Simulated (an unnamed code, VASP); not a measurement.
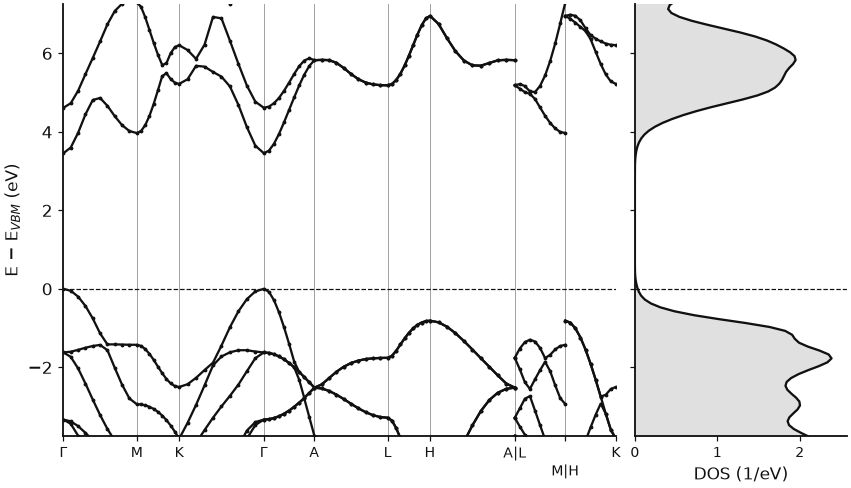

Band structure and density of states. Energies are counted from the top of the valence band. The DOS curve is built from the levels of the k mesh with Gaussians 0.55 eV wide, which also blur the band edges; ripples of that width can come from the mesh.

Question: Which system does the plot belong to?
A. AlN, space group P6_3/mmc (No. 194), 4 atoms in the cell, relaxed with r2SCAN (a = 3.292 Å, c = 4.137 Å (hexagonal axes)); PBE
B. CsCl-type NaH, space group Pm-3m, 2 atoms in the cell (cubic a = 2.933 Å); LDA
C. WB, space group Cmcm (No. 63), 4 atoms in the primitive cell (a = 4.53 Å, b = 4.53 Å, c = 3.10 Å, α = 90.00°, β = 90.00°, γ = 139.11°); PBEsol

Answer: A. The bands leave a gap. The gap along this path is 3.46 eV and direct: both edges lie at Γ. The top valence level at Γ is a single band, not degenerate (spin aside). The top valence band spans 2.7 eV and the lowest conduction band 3.5 eV. A hexagonal (primitive) lattice: the path Γ–M–K–Γ–A–L–H–A|L–M|H–K runs through the special points of its Brillouin zone.

Level of theory: PBE, unnamed-code PAW set, no spin polarisation, no spin-orbit coupling, 12×12×6 k mesh, 420 eV cutoff, Fermi-Dirac smearing of 0.02 eV; code unnamed.

LDA, GGA and most meta-GGA functionals understate gaps. The cell is at 5 GPa in this functional. The usual form of AlN is wurtzite.

Wall times: PBE band structure in the unnamed code, 3.5 s on 2 threads; PBEsol band structure in the unnamed code, 42 s on 2 threads. Between them, the runs used 1 to 2 threads of various Arm Neoverse and Intel Xeon processors. Each time covers all that its run computed. The hosts were shared, and the unnamed code was a development build.
